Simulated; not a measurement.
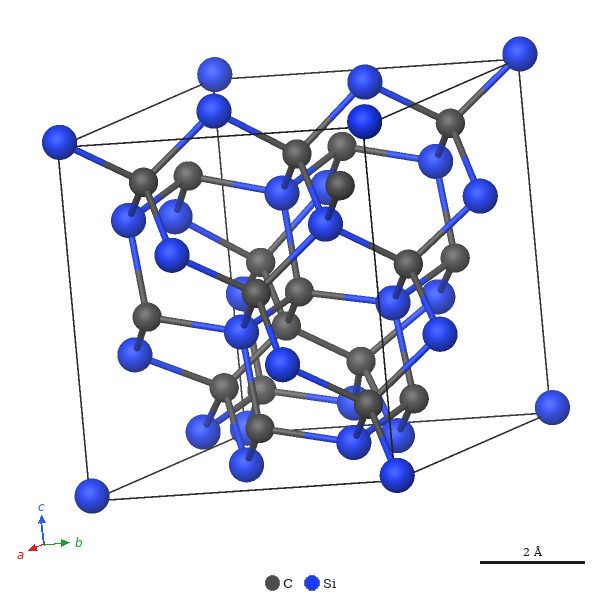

Ball-and-stick representation of a periodic structure, projected slightly off an axis. The supercell is drawn as a box. The host is SiC, in a cell of 36 sites, and the cell carries a charge of -1.

What kind of defect was put in?

Carbon on a silicon site (an antisite). It is bonded to four C in a tetrahedral arrangement at about 1.7 Å.

The numbers come from DFT PBE, scalar-relativistic, plane waves, PAW, using a 420 eV plane-wave basis, k-point mesh 2×2×2, Gaussian smearing of 0.01 eV, collinear spins.

Is the defect spin-polarised?

Yes, a net moment of 0.5 μB per cell in this solution, though bands are partly filled on the k-mesh, so it needn't be a moment of the defect.

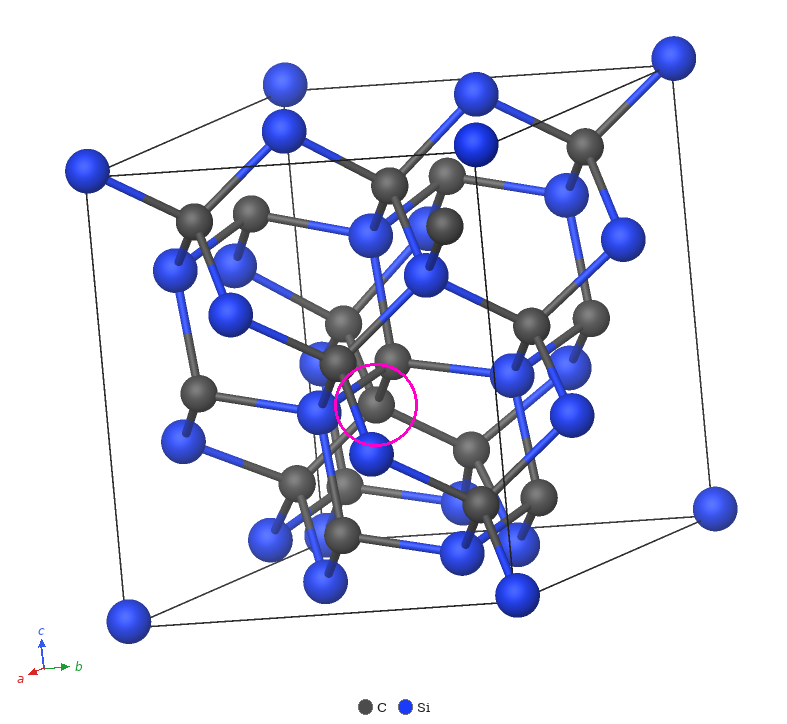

The same cell with a ring at the defect's site.

The atoms were relaxed in the host's cell with DFT PBE, scalar-relativistic, plane waves, PAW.

The PBE relaxation behind this (36 atoms in its input) needed 95 s on 4 threads of Arm Neoverse V2, with a peak memory of 1.1 GiB. The machine was shared with other jobs. The program was a development build.
